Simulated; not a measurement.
# Geometry relaxation, with input and output: FeHO2 (part 1 of 4)

FeHO2 (Pnma, 16 atoms in the cell), computed with DFT, PBE, plane-wave PAW, default files, scalar-relativistic, spin-polarised.

The structure derives from an entry of the Crystallography Open Database. It belongs to a series of runs on one base structure; here: ions relaxed at fixed cell.

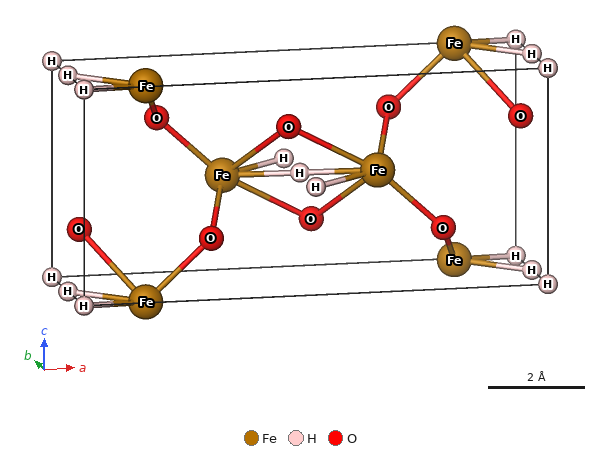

Fig. 1: The structure as given in the input (ball-and-stick view of the cell of the calculation, seen slightly off an axis).

## Input
```yaml
crystal:
  lattice:
    - [10.0, 0.0, 0.0]
    - [0.0, 3.03, 0.0]
    - [0.0, 0.0, 4.64]
  atoms:
    - { symbol: Fe, position: [0.65, 0.25, 0.53], spin: 5.0 }
    - { symbol: Fe, position: [0.35, 0.75, 0.47], spin: 5.0 }
    - { symbol: Fe, position: [0.85, 0.75, 0.03], spin: 5.0 }
    - { symbol: Fe, position: [0.15, 0.25, 0.97], spin: 5.0 }
    - { symbol: H, position: [0.0, 0.0, 0.0] }
    - { symbol: H, position: [0.0, 0.5, 0.0] }
    - { symbol: H, position: [0.5, 0.0, 0.5] }
    - { symbol: H, position: [0.5, 0.5, 0.5] }
    - { symbol: O, position: [0.2917, 0.25, 0.25] }
    - { symbol: O, position: [0.7083, 0.75, 0.75] }
    - { symbol: O, position: [0.2083, 0.75, 0.75] }
    - { symbol: O, position: [0.7917, 0.25, 0.25] }
    - { symbol: O, position: [0.4583, 0.25, 0.75] }
    - { symbol: O, position: [0.5417, 0.75, 0.25] }
    - { symbol: O, position: [0.0417, 0.75, 0.25] }
    - { symbol: O, position: [0.9583, 0.25, 0.75] }
magnetization:
  spin_polarized: true
kpoints:
  mp_grid: { grid: [5, 15, 10] }
scf:
  occupations: { method: fermi_dirac, width: 0.05 }
hamiltonian:
  xc: pbe
  pseudopotentials: { kind: paw }
output:
  forces: true
  stress: true
  populations: true
  efg:
    quadrupole_moments_barn: { Fe: 0.16, H: 0.00285783, O: -0.02558 }
    contact_densities: true
relax:
  f_tol: 0.02
  max_steps: 60
```

Command:
```bash
dft run input.yaml --threads 4 --pin off --max-ram 8192MiB --backend cpu --events-out ev --progress --plain --runs-dir out
```

## The program's output
```
Warning: where an SCF of this run starts from atoms to list the orders of its open shells, Fe (sites 0, 1, 2, 3, from 0) starts with 4.00 μB on its 3d shell, in the place of the 5.00 μB that the deck gives it: its open shells can hold no more by Hund's first rule. To start from spheres of the given moment, type scf.initial_density.shell_occupations: []
Warning: output.stress: scf.convergence.dr2_threshold = 1e-7 eV (the SCF's general default) is looser than the 1.6e-9 eV advised for a printed stress (1e-10 eV for each atom of the cell: 16). What an SCF threshold leaves in a stress goes as its square root, and in the free energy as the threshold itself, and one threshold admits the most on a small cell: of the crystals measured, under no hybrid functional and no lock of the moments, on runs that ended without the residual-converged pass, on stresses that held no estimate of that error, the worst erred by over 100 MPa in a component at 1e-7 eV an atom and by under 5 at 1e-10. Every solve of this run answers to scf.convergence.dr2_threshold, and the tensor of one is reported: a single SCF on the reported geometry and on this run's grids (its basis.xc_grid and basis.ecutrho_ratio typed), with scf.convergence.dr2_threshold at 1.6e-9 eV or tighter, prints it and tightens no other solve. Else set scf.convergence.dr2_threshold to 1.6e-9 eV or tighter. The threshold is an SCF's pass mark: one that does not reach it within its budget of iterations ends unconverged, or closes short of it on a stop that the run arms, and scf.convergence.dr2_threshold's page says what that costs each kind of run
Engine: dft, x86_64-unknown-linux-gnu
Pseudopotentials: kind: paw
Pseudopotential: Fe, paw, valence charge 16, recommended cutoff 420 eV (normal), Fe.paw
Pseudopotential: H, paw, valence charge 1, recommended cutoff 420 eV (normal), H.paw
Pseudopotential: O, paw, valence charge 6, recommended cutoff 420 eV (normal), O.paw
Functional definition: PBE
  parameter kappa = 0.804
  parameter beta = 0.06672455060314922
  exchange = pbe_x(kappa = kappa, mu = beta*pi^2/3)
  correlation = pbe_c(beta = beta)
Crystal: 16 atoms, lattice volume = 140.592 Å³
Basis set: ecut = 420 eV, 2741 PW (Γ), exchange–correlation on 144×48×64 points (8 copies of the dense FFT grid, shifted against one another)
Bands: 84, of which v1, the nominal top of the filled ones, is band 58 counted from 1 (57 counted from 0)
Symmetry: 8 space group operations
Space group: Pnma (ITA 62), of the structure as read, at distance tolerance 5.2e-5 Å
Magnetic group: BNS 62.441 (UNI 539), of the structure as read, at distance tolerance 5.2e-5 Å
k-points: 144 of 750
Non-local potential: Fe, projectors of the file, l = 0: 3, l = 1: 2, l = 2: 3, l = 3: 1
Non-local potential: H, projectors of the file, l = 0: 2, l = 1: 1
Non-local potential: O, projectors of the file, l = 0: 2, l = 1: 2, l = 2: 1
PAW form: soft (Blöchl's): semilocal exchange-correlation on the pseudo side does not see the compensation charge
PAW one-centre angular grid: Fe, 590 points (default); XC on 64 Gauss nodes
PAW one-centre angular grid: H, 110 points (default); XC on 64 Gauss nodes
PAW one-centre angular grid: O, 110 points (default); XC on 64 Gauss nodes
Initial density: superposition of atomic densities (chi_scale 0.1, normalization cell, long waves kept (reshape's long-wave potential 0.11 eV rms))
Starting moments: Σ|m| = 20 μB on 4 of 16 sites
Initial wavefunctions: pseudopotential atomic-orbital guess
Functional: x = pbe(κ = 0.804, μ = 0.2195149727645171), c = pbe(β = 0.06672455060314922)
SCF iter   1: F=—  HF=-22511.439022 eV  |F-HF|=—  |Δ(HF+E_count)|=         —  Δρ=1.09e-1 (↑8.44e-2 ↓1.09e-1)  dr2=5.36e1  dr2_m=9.82e-1  M=14.653 μB ∫|m|=14.831 μB  β_m=0.30  ethr=3.10e-3  ⟨swp⟩=6.0  Hψ=89619  notcnv=0  defer=255
Mixer restart at iter 1: flushing history
preconditioner: auto → Kerker (q_TF=auto, 2.642 Å⁻¹)  [metal: Δε(μ)=0.001 eV  Ē_g=12.908 eV  σ=0.050 eV  W_gap=0.00  n_scr=44 (ndim 8)  ℏωp=28.7 eV  f_vac=0.018  D(μ)=17.25/eV (n_scr^D=252)]
spin=Collinear: Kerker preconditioning applied to the charge; magnetization (m = ρ↑ − ρ↓) channel mixes plain (no charge-response kernel on spin).
SCF iter   2: F=—  HF=-22510.080986 eV  |F-HF|=—  |Δ(HF+E_count)|=    1.36e0  Δρ=4.10e-2 (↑2.67e-2 ↓4.10e-2)  dr2=5.68e0  dr2_m=5.07e-1  M=15.369 μB ∫|m|=15.421 μB  β_m=0.34  ethr=3.10e-3  ⟨swp⟩=3.0  Hψ=50886  notcnv=0  defer=3530
SCF iter   3: F=—  HF=-22510.259926 eV  |F-HF|=—  |Δ(HF+E_count)|=   1.79e-1  Δρ=2.60e-2 (↑1.89e-2 ↓2.60e-2)  dr2=2.33e0  dr2_m=2.88e-1  M=15.206 μB ∫|m|=15.287 μB  β_m=0.64  ethr=3.10e-3  ⟨swp⟩=2.1  Hψ=31012  notcnv=0  defer=3474
SCF iter   4: F=—  HF=-22510.298594 eV  |F-HF|=—  |Δ(HF+E_count)|=   3.87e-2  Δρ=1.52e-2 (↑1.47e-2 ↓1.52e-2)  dr2=5.68e-1  dr2_m=1.70e-1  M=14.239 μB ∫|m|=14.399 μB  β_m=0.73  ethr=2.01e-3  ⟨swp⟩=2.2  Hψ=38932  notcnv=0  defer=3438
SCF iter   5: F=—  HF=-22510.340578 eV  |F-HF|=—  |Δ(HF+E_count)|=   4.20e-2  Δρ=1.52e-2 (↑1.52e-2 ↓8.13e-3)  dr2=3.12e-1  dr2_m=9.15e-2  M=13.601 μB ∫|m|=13.784 μB  β_m=0.86  ethr=4.89e-4  ⟨swp⟩=2.2  Hψ=39052  notcnv=0  defer=3435
SCF iter   6: F=—  HF=-22510.405890 eV  |F-HF|=—  |Δ(HF+E_count)|=   6.53e-2  Δρ=1.05e-2 (↑4.03e-3 ↓1.05e-2)  dr2=1.18e-1  dr2_m=5.19e-2  M=12.751 μB ∫|m|=12.952 μB  β_m=0.84  ethr=2.69e-4  ⟨swp⟩=2.9  Hψ=42966  notcnv=0  defer=3451
SCF iter   7: F=—  HF=-22510.526505 eV  |F-HF|=—  |Δ(HF+E_count)|=         —  Δρ=1.43e-2 (↑1.33e-2 ↓1.43e-2)  dr2=2.85e-2  dr2_m=2.32e-1  M=11.204 μB ∫|m|=11.484 μB  β_m=0.93  ethr=1.02e-4  ⟨swp⟩=2.1  Hψ=38286  notcnv=0  defer=3451
SCF iter   8: F=—  HF=-22510.515830 eV  |F-HF|=—  |Δ(HF+E_count)|=   1.07e-2  Δρ=5.21e-3 (↑3.74e-3 ↓5.21e-3)  dr2=2.15e-2  dr2_m=1.74e-2  M=10.598 μB ∫|m|=10.903 μB  β_m=0.87  ethr=2.46e-5  ⟨swp⟩=2.0  Hψ=43678  notcnv=0  defer=3451
SCF iter   9: F=—  HF=-22510.518700 eV  |F-HF|=—  |Δ(HF+E_count)|=   2.87e-3  Δρ=1.91e-3 (↑1.72e-3 ↓1.91e-3)  dr2=5.75e-3  dr2_m=2.63e-3  M=10.680 μB ∫|m|=10.981 μB  β_m=0.93  ethr=1.85e-5  ⟨swp⟩=2.0  Hψ=42419  notcnv=0  defer=3451
SCF iter  10: F=—  HF=-22510.523160 eV  |F-HF|=—  |Δ(HF+E_count)|=   4.46e-3  Δρ=2.48e-3 (↑1.91e-3 ↓2.48e-3)  dr2=3.25e-3  dr2_m=5.38e-3  M=10.577 μB ∫|m|=10.887 μB  β_m=0.93  ethr=4.96e-6  ⟨swp⟩=2.2  Hψ=34919  notcnv=0  defer=3451
SCF iter  11: F=—  HF=-22510.525144 eV  |F-HF|=—  |Δ(HF+E_count)|=   1.98e-3  Δρ=2.07e-3 (↑1.03e-3 ↓2.07e-3)  dr2=3.38e-3  dr2_m=2.63e-3  M=10.504 μB ∫|m|=10.820 μB  β_m=0.97  ethr=2.80e-6  ⟨swp⟩=2.6  Hψ=39527  notcnv=0  defer=3451
SCF iter  12: F=—  HF=-22510.525268 eV  |F-HF|=—  |Δ(HF+E_count)|=   1.25e-4  Δρ=8.57e-4 (↑6.90e-4 ↓8.57e-4)  dr2=5.56e-4  dr2_m=6.65e-4  M=10.453 μB ∫|m|=10.772 μB  β_m=0.98  ethr=2.80e-6  ⟨swp⟩=1.9  Hψ=31119  notcnv=0  defer=3451
SCF iter  13: F=—  HF=-22510.525199 eV  |F-HF|=—  |Δ(HF+E_count)|=   6.96e-5  Δρ=1.89e-4 (↑1.44e-4 ↓1.89e-4)  dr2=4.05e-5  dr2_m=2.53e-5  M=10.419 μB ∫|m|=10.740 μB  β_m=0.99  ethr=4.79e-7  ⟨swp⟩=2.1  Hψ=34610  notcnv=0  defer=3449
SCF iter  14: F=—  HF=-22510.525207 eV  |F-HF|=—  |Δ(HF+E_count)|=   8.39e-6  Δρ=1.31e-4 (↑7.64e-5 ↓1.31e-4)  dr2=1.95e-5  dr2_m=1.04e-5  M=10.417 μB ∫|m|=10.738 μB  β_m=1.00  ethr=3.49e-8  ⟨swp⟩=2.2  Hψ=37061  notcnv=0  defer=3449
SCF iter  15: F=—  HF=-22510.525208 eV  |F-HF|=—  |Δ(HF+E_count)|=   7.42e-7  Δρ=3.13e-5 (↑1.18e-5 ↓3.13e-5)  dr2=1.39e-6  dr2_m=3.39e-7  M=10.420 μB ∫|m|=10.741 μB  β_m=1.00  ethr=1.68e-8  ⟨swp⟩=2.2  Hψ=32339  notcnv=0  defer=3449
SCF iter  16: F=-22510.525208 eV  HF=-22510.525208 eV  |F-HF|=3.75e-7  |Δ(HF+E_count)|=   1.24e-7  Δρ=1.10e-5 (↑7.27e-6 ↓1.10e-5)  dr2=4.59e-7  dr2_m=1.27e-8  M=10.420 μB ∫|m|=10.741 μB  ethr=1.20e-9  ⟨swp⟩=1.7  Hψ=66389  notcnv=0
SCF 1 converged in 16 iterations: F = -22510.525208 eV  dr2 = 4.59e-7
  greatest PAW one-centre occupation: 1.002 electrons in one spin orbital (limit 2), on the Fe atom at site 3 (counted from 0), in its partial waves of l = 1
relax step   1: F+E_penalty+E_count = -22510.52520776 eV  Δ(F+E_penalty+E_count) = +0.000e0 eV  max|allowed force component| = 3.795e0 eV/Å  Δτ_max = 0.0000 Å  (16 SCF iters, dr2 threshold 1.00e-5 eV, accepted)
Initial density: handed on by an earlier stage of this run
Starting moments: Σ|m| = 20 μB on 4 of 16 sites; this step starts from the density that it was given
Initial wavefunctions: those handed on with the density
iter 1 solved again at ethr=6.45e-4 eV; its pass at ethr=3.10e-3 eV (dr2=7.48e-1 eV) is discarded
SCF iter   1: F=—  HF=-22512.628273 eV  |F-HF|=—  |Δ(HF+E_count)|=         —  Δρ=3.45e-2 (↑3.05e-2 ↓3.45e-2)  dr2=7.41e-1  dr2_m=1.00e0  M=10.413 μB ∫|m|=10.649 μB  β_m=0.30  ethr=6.45e-4  ⟨swp⟩=1.0  Hψ=89900  notcnv=0  defer=3659
preconditioner: auto → Kerker (q_TF=auto, 2.642 Å⁻¹)  [metal: Δε(μ)=0.001 eV  Ē_g=13.398 eV  σ=0.050 eV  W_gap=0.01  n_scr=44 (ndim 8)  ℏωp=28.7 eV  f_vac=0.115  D(μ)=9.77/eV (n_scr^D=112)]
spin=Collinear: Kerker preconditioning applied to the charge; magnetization (m = ρ↑ − ρ↓) channel mixes plain (no charge-response kernel on spin).
SCF iter   2: F=—  HF=-22513.018079 eV  |F-HF|=—  |Δ(HF+E_count)|=   3.90e-1  Δρ=2.46e-2 (↑2.13e-2 ↓2.46e-2)  dr2=4.49e-1  dr2_m=5.01e-1  M=10.443 μB ∫|m|=10.673 μB  β_m=0.65  ethr=6.39e-4  ⟨swp⟩=2.0  Hψ=27008  notcnv=0  defer=3819
SCF iter   3: F=—  HF=-22513.382129 eV  |F-HF|=—  |Δ(HF+E_count)|=   3.64e-1  Δρ=3.34e-3 (↑3.34e-3 ↓2.62e-3)  dr2=3.89e-2  dr2_m=4.34e-3  M=10.559 μB ∫|m|=10.777 μB  β_m=0.72  ethr=3.87e-4  ⟨swp⟩=2.6  Hψ=39734  notcnv=0  defer=3819
SCF iter   4: F=—  HF=-22513.378294 eV  |F-HF|=—  |Δ(HF+E_count)|=         —  Δρ=1.62e-3 (↑1.53e-3 ↓1.62e-3)  dr2=1.40e-2  dr2_m=6.56e-4  M=10.533 μB ∫|m|=10.755 μB  β_m=0.72  ethr=3.36e-5  ⟨swp⟩=2.6  Hψ=44603  notcnv=0  defer=3822
Mixer restart at iter 4: flushing history
SCF iter   5: F=—  HF=-22513.376459 eV  |F-HF|=—  |Δ(HF+E_count)|=   1.84e-3  Δρ=1.26e-3 (↑1.17e-3 ↓1.26e-3)  dr2=6.94e-3  dr2_m=2.06e-4  M=10.527 μB ∫|m|=10.753 μB  β_m=0.67  ethr=1.21e-5  ⟨swp⟩=2.0  Hψ=43140  notcnv=0  defer=3816
SCF iter   6: F=—  HF=-22513.376274 eV  |F-HF|=—  |Δ(HF+E_count)|=   1.84e-4  Δρ=8.32e-4 (↑7.90e-4 ↓8.32e-4)  dr2=2.34e-3  dr2_m=5.00e-4  M=10.500 μB ∫|m|=10.728 μB  β_m=0.71  ethr=5.98e-6  ⟨swp⟩=2.3  Hψ=38799  notcnv=0  defer=3823
SCF iter   7: F=—  HF=-22513.376437 eV  |F-HF|=—  |Δ(HF+E_count)|=   1.62e-4  Δρ=5.26e-4 (↑5.26e-4 ↓5.03e-4)  dr2=6.87e-4  dr2_m=2.09e-4  M=10.466 μB ∫|m|=10.697 μB  β_m=0.92  ethr=2.02e-6  ⟨swp⟩=2.0  Hψ=33869  notcnv=0  defer=3823
SCF iter   8: F=—  HF=-22513.376547 eV  |F-HF|=—  |Δ(HF+E_count)|=   1.10e-4  Δρ=2.01e-4 (↑2.01e-4 ↓1.97e-4)  dr2=8.86e-5  dr2_m=2.08e-5  M=10.432 μB ∫|m|=10.666 μB  β_m=0.96  ethr=5.92e-7  ⟨swp⟩=2.0  Hψ=34115  notcnv=0  defer=3823
SCF iter   9: F=-22513.376545 eV  HF=-22513.376545 eV  |F-HF|=3.79e-7  |Δ(HF+E_count)|=   1.61e-6  Δρ=5.77e-5 (↑1.91e-5 ↓5.77e-5)  dr2=2.18e-6  dr2_m=1.17e-6  M=10.423 μB ∫|m|=10.658 μB  ethr=7.64e-8  ⟨swp⟩=2.0  Hψ=79664  notcnv=0
SCF 2 converged in 9 iterations: F = -22513.376545 eV  dr2 = 2.18e-6
[... from here on the iterations of each SCF are left out, up to the last one ...]
relax step   2: F+E_penalty+E_count = -22513.37654542 eV  Δ(F+E_penalty+E_count) = -2.851e0 eV  max|allowed force component| = 2.743e0 eV/Å  Δτ_max = 0.1542 Å  (9 SCF iters, dr2 threshold 1.00e-4 eV, accepted)
[... from here on the SCF iterations and repeated set-up lines of each step are left out, up to the last step ...]
SCF 3 converged in 10 iterations: F = -22514.845034 eV  dr2 = 9.55e-6
relax step   3: F+E_penalty+E_count = -22514.84503400 eV  Δ(F+E_penalty+E_count) = -1.468e0 eV  max|allowed force component| = 9.429e-1 eV/Å  Δτ_max = 0.1951 Å  (10 SCF iters, dr2 threshold 1.00e-4 eV, accepted)
SCF 4 converged in 11 iterations: F = -22514.967564 eV  dr2 = 5.62e-6
relax step   4: F+E_penalty+E_count = -22514.96756358 eV  Δ(F+E_penalty+E_count) = -1.225e-1 eV  max|allowed force component| = 2.041e-1 eV/Å  Δτ_max = 0.0778 Å  (11 SCF iters, dr2 threshold 1.00e-4 eV, accepted)
SCF 5 converged in 18 iterations: F = -22515.270220 eV  dr2 = 3.82e-7
relax step   5: F+E_penalty+E_count = -22515.27021994 eV  Δ(F+E_penalty+E_count) = -3.027e-1 eV  max|allowed force component| = 7.047e-1 eV/Å  Δτ_max = 0.0476 Å  (18 SCF iters, dr2 threshold 2.60e-6 eV, accepted)
SCF 6 converged in 9 iterations: F = -22515.486772 eV  dr2 = 2.86e-5
relax step   6: F+E_penalty+E_count = -22515.48677221 eV  Δ(F+E_penalty+E_count) = -2.166e-1 eV  max|allowed force component| = 3.618e-1 eV/Å  Δτ_max = 0.0697 Å  (9 SCF iters, dr2 threshold 3.10e-5 eV, accepted)
SCF 7 converged in 10 iterations: F = -22515.515849 eV  dr2 = 4.68e-6
relax step   7: F+E_penalty+E_count = -22515.51584866 eV  Δ(F+E_penalty+E_count) = -2.908e-2 eV  max|allowed force component| = 5.731e-1 eV/Å  Δτ_max = 0.1399 Å  (10 SCF iters, dr2 threshold 3.45e-5 eV, accepted)
SCF 8 converged in 9 iterations: F = -22515.601233 eV  dr2 = 1.11e-5
relax step   8: F+E_penalty+E_count = -22515.60123331 eV  Δ(F+E_penalty+E_count) = -8.538e-2 eV  max|allowed force component| = 1.381e-1 eV/Å  Δτ_max = 0.1530 Å  (9 SCF iters, dr2 threshold 8.66e-5 eV, accepted)
SCF 9 converged in 11 iterations: F = -22515.620317 eV  dr2 = 1.31e-7
relax step   9: F+E_penalty+E_count = -22515.62031676 eV  Δ(F+E_penalty+E_count) = -1.908e-2 eV  max|allowed force component| = 1.512e-1 eV/Å  Δτ_max = 0.1196 Å  (11 SCF iters, dr2 threshold 1.19e-6 eV, accepted)
SCF 10 converged in 9 iterations: F = -22515.631396 eV  dr2 = 1.42e-6
relax step  10: F+E_penalty+E_count = -22515.63139614 eV  Δ(F+E_penalty+E_count) = -1.108e-2 eV  max|allowed force component| = 1.044e-1 eV/Å  Δτ_max = 0.0664 Å  (9 SCF iters, dr2 threshold 1.43e-6 eV, accepted)
SCF 11 converged in 10 iterations: F = -22515.643291 eV  dr2 = 5.58e-7
relax step  11: F+E_penalty+E_count = -22515.64329106 eV  Δ(F+E_penalty+E_count) = -1.189e-2 eV  max|allowed force component| = 1.158e-1 eV/Å  Δτ_max = 0.1080 Å  (10 SCF iters, dr2 threshold 5.19e-6 eV, accepted)
SCF 12 converged in 10 iterations: F = -22515.649333 eV  dr2 = 1.98e-6
relax step  12: F+E_penalty+E_count = -22515.64933345 eV  Δ(F+E_penalty+E_count) = -6.042e-3 eV  max|allowed force component| = 4.430e-1 eV/Å  Δτ_max = 0.1647 Å  (10 SCF iters, dr2 threshold 6.39e-6 eV, accepted)
SCF 13 converged in 7 iterations: F = -22515.662914 eV  dr2 = 2.30e-5
relax step  13: F+E_penalty+E_count = -22515.66291405 eV  Δ(F+E_penalty+E_count) = -1.358e-2 eV  max|allowed force component| = 2.269e-1 eV/Å  Δτ_max = 0.0192 Å  (7 SCF iters, dr2 threshold 1.00e-4 eV, accepted)
SCF 14 converged in 9 iterations: F = -22515.692895 eV  dr2 = 1.22e-7
relax step  14: F+E_penalty+E_count = -22515.69289475 eV  Δ(F+E_penalty+E_count) = -2.998e-2 eV  max|allowed force component| = 1.129e-1 eV/Å  Δτ_max = 0.0807 Å  (9 SCF iters, dr2 threshold 1.35e-5 eV, accepted)
SCF 15 converged in 10 iterations: F = -22515.762210 eV  dr2 = 3.08e-6
relax step  15: F+E_penalty+E_count = -22515.76221039 eV  Δ(F+E_penalty+E_count) = -6.932e-2 eV  max|allowed force component| = 4.057e-1 eV/Å  Δτ_max = 0.1511 Å  (10 SCF iters, dr2 threshold 3.16e-6 eV, accepted)
SCF 16 converged in 10 iterations: F = -22515.967366 eV  dr2 = 3.67e-6
relax step  16: F+E_penalty+E_count = -22515.96736556 eV  Δ(F+E_penalty+E_count) = -2.052e-1 eV  max|allowed force component| = 6.763e-1 eV/Å  Δτ_max = 0.2000 Å  (10 SCF iters, dr2 threshold 4.08e-5 eV, accepted)
SCF 17 converged in 10 iterations: F = -22516.229808 eV  dr2 = 4.46e-6
relax step  17: F+E_penalty+E_count = -22516.22980833 eV  Δ(F+E_penalty+E_count) = -2.624e-1 eV  max|allowed force component| = 1.293e0 eV/Å  Δτ_max = 0.1945 Å  (10 SCF iters, dr2 threshold 1.00e-4 eV, accepted)
SCF 18 converged in 9 iterations: F = -22516.713160 eV  dr2 = 2.13e-5
```

Time and hardware: the run behind this (16 atoms in its input) took 9.4 min of wall time on 4 threads of AMD EPYC 9R45 (Zen 5), with a peak memory of 2.7 GiB. The host was shared, and the program was a development build.
